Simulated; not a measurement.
Structure data:

```xyz
8
Lattice="3.3423 0.0000 0.0000 0.0000 5.7892 0.0000 0.0000 0.0000 9.1125" Properties=species:S:1:pos:R:3 pbc="T T T"
Ge    1.6712    3.8595    0.0000
Ge    0.0000    4.8243    0.0000
Ge    1.6712    0.9649    4.5562
Ge    0.0000    1.9297    4.5562
Ge    0.0000    3.8595    4.5562
Ge    1.6712    4.8243    4.5562
Ge    0.0000    0.9649    0.0000
Ge    1.6712    1.9297    0.0000
```

Question: Summarise the structure in words.

Answer: The element is germanium. It takes space group Fmmm (No. 69) on a face-centred orthorhombic lattice. The cell holds eight atoms. Each Ge is bonded to three Ge in a trigonal planar arrangement at 1.93 Å. The bonds build Ge layers parallel to (001).

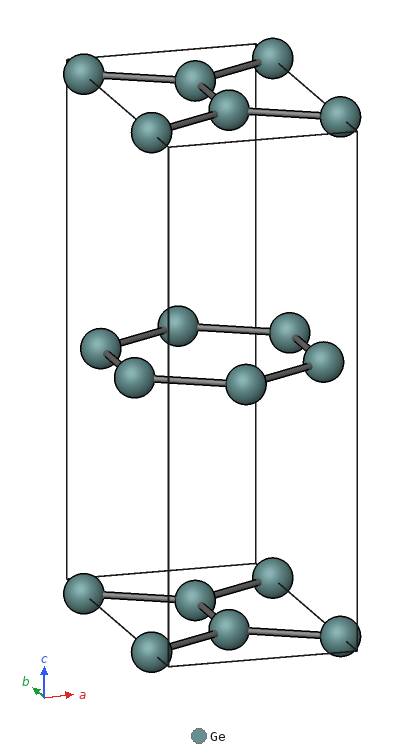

An orthographic ball-and-stick view of the structure, slightly off an axis. The edges of the conventional unit cell are marked. Colours: germanium teal.

The structure was taken from a structure as deposited in the Crystallography Open Database, with elements exchanged, so it need not be a known form of the compound. The cell was then strained or its atoms displaced on purpose. A calculation with the program used it as input.

At this level of theory the cell isn't at rest (compressed, at 79 GPa), so its distances can differ from those at equilibrium, the more so the softer the solid.

The PBE single point behind this (2 atoms in its input) took 20 s of wall time on one thread (processor not recorded). The command was `dft run input.yaml --threads 1 --pin off --max-ram 1331MiB --backend cpu --events-out ev --progress --plain --runs-dir out`. The program was a development build.
